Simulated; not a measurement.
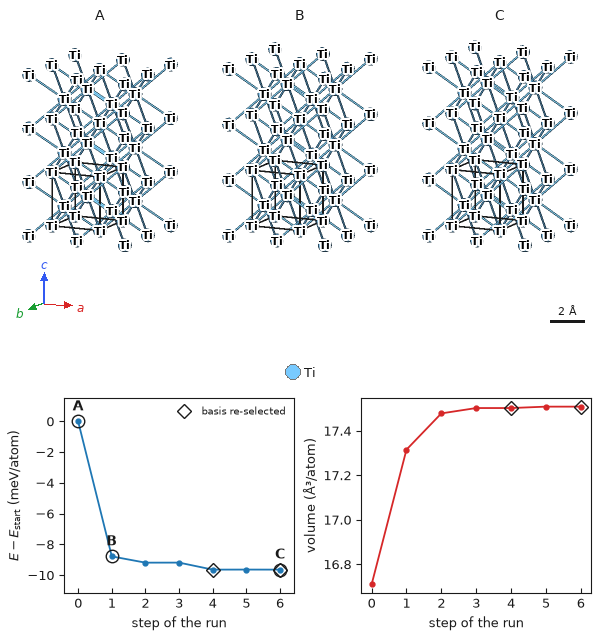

Frames of a relaxation of crystalline Ti (set up in I4/mmm), marked on the history of the run. A ball-and-stick model of the cell of the calculation, repeated 2 × 2 × 3 with one cell outlined, seen from a free direction.

Case: biaxial strain in the a-b plane of -2.0 %; c and atoms relaxed.

Computed with an electronic-structure code, DFT r2SCAN, scalar-relativistic, plane waves, PAW.

Input
```yaml
crystal:
  lattice:
    - [3.1867539495, 0.0, 0.0]
    - [0.0, 3.1867539495, 0.0]
    - [0.0, 0.0, 3.2908112214]
  atoms:
    - { symbol: Ti, position: [0.0, 0.0, 0.0] }
    - { symbol: Ti, position: [0.5, 0.5, 0.5] }
basis:
  ecutwfc: 500
kpoints:
  mp_grid: { grid: [16, 16, 16] }
hamiltonian:
  xc: r2scan
scf:
  occupations: { method: gaussian, width: 0.1 }
output:
  forces: true
  stress: true
  eigenvalues: true
relax:
  adjacent_minimum: "off"
  f_tol: 0.008
  max_steps: 40
  cell: { stress_tol: 0.015, fix: [a, b, gamma] }
```

Launched with:
```bash
dft run input.yaml --threads 1 --pin off --max-ram 2560MiB --backend cpu --events-out ev --progress --plain --runs-dir out
```

Describe the path.

The atoms keep their places relative to the cell (all moves are under 0.005 Å). The drawn cell changes as follows: a = b unchanged at 3.187 Å, c 3.291 → 3.448 Å (+4.8 %); the volume changes by +4.8 %. Near-neighbour distances that change, for instance: Ti1–Ti2 2.790 → 2.837 Å. The space group stays I4/mmm (No. 139). Over 4 accepted moves (6 points after the start) the energy falls by 9.6 meV per atom. All forces vanish by symmetry, so only the cell relaxes. The pressure goes from 3.38 to −1.72 GPa. At 2 points the geometry stayed and the basis and grid were re-selected for the new cell (energy shift of 0.5 meV per atom at most each time). Cost: 5.6 min on 1 thread of Intel(R) Xeon(R) Processor @ 2.50GHz (Skylake/Cascade Lake), on a shared host, peak memory 0.63 GiB. Energy changes below include the shifts from bases selected anew. From step 0 to 1: volume +3.6 %, energy −8.8 meV per atom. From step 1 to 6: volume +1.1 %, energy −0.9 meV per atom.

```json
{"step": "0", "E − E(0), meV/atom": "0.00", "pressure, GPa": "3.38", "volume, Å³/atom": "16.710", "note": ""}
{"step": "1", "E − E(0), meV/atom": "-8.78", "pressure, GPa": "-0.60", "volume, Å³/atom": "17.316", "note": ""}
{"step": "2", "E − E(0), meV/atom": "-9.18", "pressure, GPa": "-1.56", "volume, Å³/atom": "17.479", "note": ""}
{"step": "3", "E − E(0), meV/atom": "-9.18", "pressure, GPa": "-1.70", "volume, Å³/atom": "17.503", "note": ""}
{"step": "4", "E − E(0), meV/atom": "-9.64", "pressure, GPa": "-1.68", "volume, Å³/atom": "17.503", "note": "same geometry, new basis"}
{"step": "5", "E − E(0), meV/atom": "-9.63", "pressure, GPa": "-1.72", "volume, Å³/atom": "17.509", "note": ""}
{"step": "6", "E − E(0), meV/atom": "-9.64", "pressure, GPa": "-1.72", "volume, Å³/atom": "17.509", "note": "same geometry, new basis"}
```
